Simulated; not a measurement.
GaAs: several calculations on one system

### Relaxation

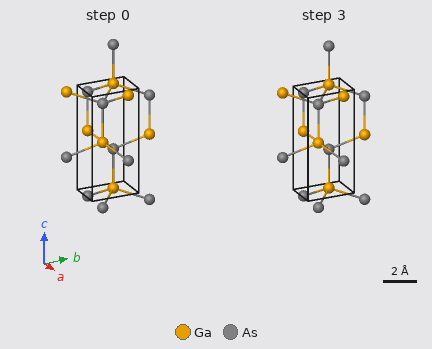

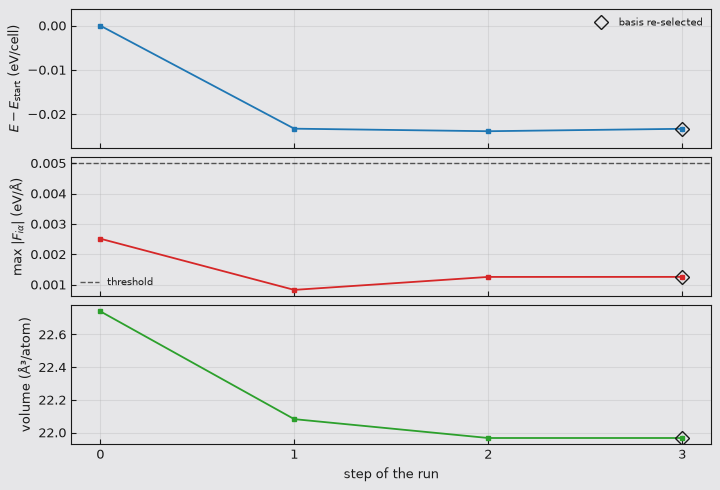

First and last geometry of a relaxation of crystalline GaAs (set up in P6_3mc), with the history of the run. The picture is a ball-and-stick view of the cell of the calculation, seen slightly off an axis.

Level of theory: DFT LDA, scalar-relativistic, plane waves, PAW. Settings: plane-wave cutoff 420 eV; k-point mesh 12 × 12 × 6; occupations gaussian; smearing width 0.01 eV; no spin polarisation; cell and atoms relaxed; force threshold 0.005 eV/Å; at most 80 steps.

What do the curves and the structures tell?

Answer. It converged. The atoms keep their places relative to the cell (all moves are under 0.005 Å). Cell: a = b 3.994 → 3.947 Å (−1.2 %), c 6.586 → 6.512 Å (−1.1 %). Volume −3.4 %. Among the contacts that change: As–Ga 2.463 → 2.434 Å, As–Ga 2.450 → 2.423 Å. The space group stays P6_3mc (No. 186). Over 2 accepted moves (3 points after the start) the energy falls by 23.3 meV per cell of the calculation. The largest force component goes from 0.0025 to 0.0013 eV/Å. Pressure: −2.35 GPa at the start and 0.02 GPa at the end. At 1 point the geometry stayed and the basis and grid were re-selected for the new cell (energy shift of 0.5 meV per cell of the calculation at most each time).

```csv
step,"E − E(0), meV/atom","largest force component, eV/Å","pressure, GPa","volume, Å³/atom",note
0,0.00,0.0025,-2.35,22.742,
1,-5.82,0.0008,-0.36,22.082,
2,-5.96,0.0013,0.02,21.967,
3,-5.83,0.0013,0.02,21.967,"same geometry, new basis"
```

### Relaxation

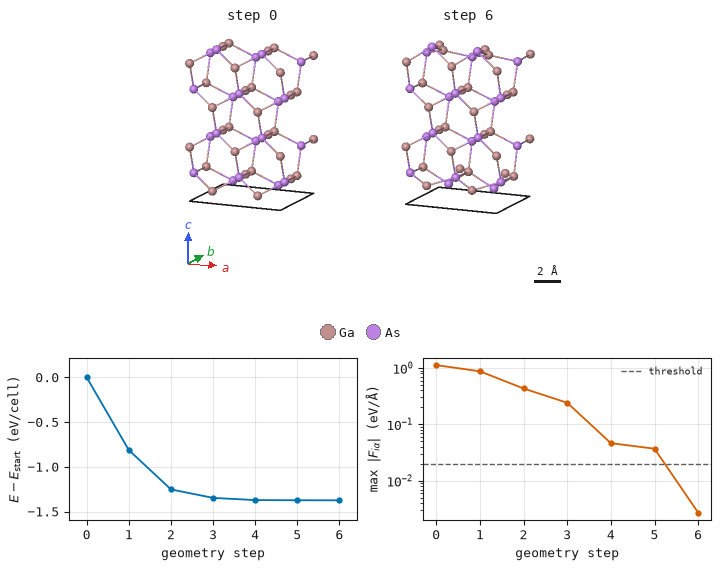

First and last geometry of a relaxation of a slab of composition GaAs (cut from the P6_3mc phase), with the history of the run. A ball-and-stick model of the 2 × 1 repeat of the cell, outlined in the plane, without the vacuum (origin shifted), seen slightly off an axis.

Case: (1 0 0) slab, atoms relaxed. The slab is the (1 0 0) face of GaAs.

All numbers below come from an electronic-structure code, DFT LDA, scalar-relativistic, plane waves, PAW.

The input:
```yaml
crystal:
  lattice:
    - [3.9471630744, 0.0, 0.0]
    - [0.0, 6.5121350313, 0.0]
    - [0.0, 0.0, 26.3944783176]
  atoms:
    - { symbol: Ga, position: [0.0, 0.9999010744, 0.2841503405] }
    - { symbol: As, position: [0.0, 0.6260989256, 0.2841503405] }
    - { symbol: Ga, position: [0.5, 0.4999010744, 0.3273202724] }
    - { symbol: As, position: [0.5, 0.1260989256, 0.3273202724] }
    - { symbol: Ga, position: [0.5, 0.9999010744, 0.4136601362] }
    - { symbol: As, position: [0.5, 0.6260989256, 0.4136601362] }
    - { symbol: Ga, position: [0.0, 0.4999010744, 0.4568300681] }
    - { symbol: As, position: [0.0, 0.1260989256, 0.4568300681] }
    - { symbol: Ga, position: [0.0, 0.9999010744, 0.5431699319] }
    - { symbol: As, position: [0.0, 0.6260989256, 0.5431699319] }
    - { symbol: Ga, position: [0.5, 0.4999010744, 0.5863398638] }
    - { symbol: As, position: [0.5, 0.1260989256, 0.5863398638] }
    - { symbol: Ga, position: [0.5, 0.9999010744, 0.6726797276] }
    - { symbol: As, position: [0.5, 0.6260989256, 0.6726797276] }
    - { symbol: Ga, position: [0.0, 0.4999010744, 0.7158496595] }
    - { symbol: As, position: [0.0, 0.1260989256, 0.7158496595] }
basis:
  ecutwfc: 420
kpoints:
  mp_grid: { grid: [9, 6, 1] }
hamiltonian:
  xc: lda
scf:
  occupations: { method: gaussian, width: 0.05 }
output:
  forces: true
  eigenvalues: true
  write_density: true
  write_potential: true
  elf: true
  volumetric_format: npy
relax:
  adjacent_minimum: "off"
  f_tol: 0.02
  max_steps: 60
efield:
  axis: 3
  dipole_correction: true
  ramp_width: 0.04
```

Run as
```bash
dft run input.yaml --threads 4 --pin off --max-ram 8192MiB --backend cpu --events-out ev --progress --plain --runs-dir out
```

> What do the curves and the structures tell?

It converged. The largest moves relative to the layer's centre, 0.61 Å, are those of Ga1 and Ga15. Ga15 goes at 32° to the normal (−c side). Largest moves by element: Ga 0.61 Å, As 0.27 Å. The cell doesn't change. Near-neighbour distances that change, for instance: Ga15–As16 2.434 → 2.337 Å, Ga13–As14 2.434 → 2.497 Å, As4–Ga5 2.423 → 2.471 Å, As12–Ga13 2.423 → 2.443 Å. Bond angles that change, for instance: Ga1–As2–Ga3 109.8° → 92.7°, Ga1–As4–Ga5 109.1° → 93.2°, As14–Ga15–As16 109.8° → 124.5°. The energy falls by 1.374 eV per cell of the calculation in 6 geometry steps. The largest force component goes from 1.1 to 0.0027 eV/Å.

### A change

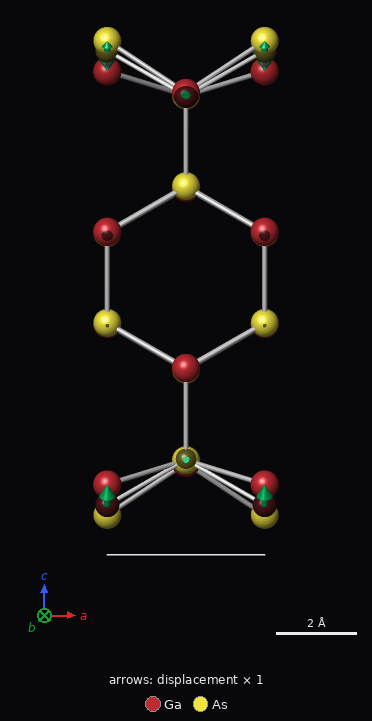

A (1 0 0) slab of GaAs as cut from the relaxed bulk, drawn pale, and a changed version of it, drawn solid. The green arrows show how the atoms are displaced, at true length. The picture is a ball-and-stick view of the cell of the calculation, outlined in the plane, without the vacuum, seen along the b axis.

Level of theory: DFT LDA, scalar-relativistic, plane waves, PAW. (plane-wave cutoff 420 eV; occupations gaussian; no spin polarisation) The k-mesh is chosen for each cell (12×12×6, 9×6×1). Smearing widths differ between the runs.

What was done to the structure, and with what result?

The atoms of the slab are relaxed at the bulk's in-plane cell. The surface energy (mean of the two faces) falls from 1.11 to 0.68 J/m². The top spacing, between the GaAs and GaAs planes, goes from 1.14 to 0.96 Å (−16.0 %), the bottom one (GaAs to GaAs) from 1.14 to 0.96 Å (−16.0 %). The top plane rumples by 0.77 Å. The lattice vectors keep their values. The largest moves relative to the layer's centre, 0.61 Å, are those of Ga atoms. By element the largest moves are Ga 0.61 Å, As 0.27 Å. Among the bonded contacts that change: As–Ga 2.426 → 2.337 to 2.497 Å.

Wall times, where recorded: LDA cell relaxation (4 atoms), 22 s; LDA single point (2 runs, 4 to 16 atoms), 12 to 76 s each; LDA relaxation (16 atoms), 7.6 min. They ran on 4 threads of Intel Xeon Platinum 8259CL (Skylake/Cascade Lake). This isn't a like-for-like benchmark. The hosts were shared, and the program was a development build.
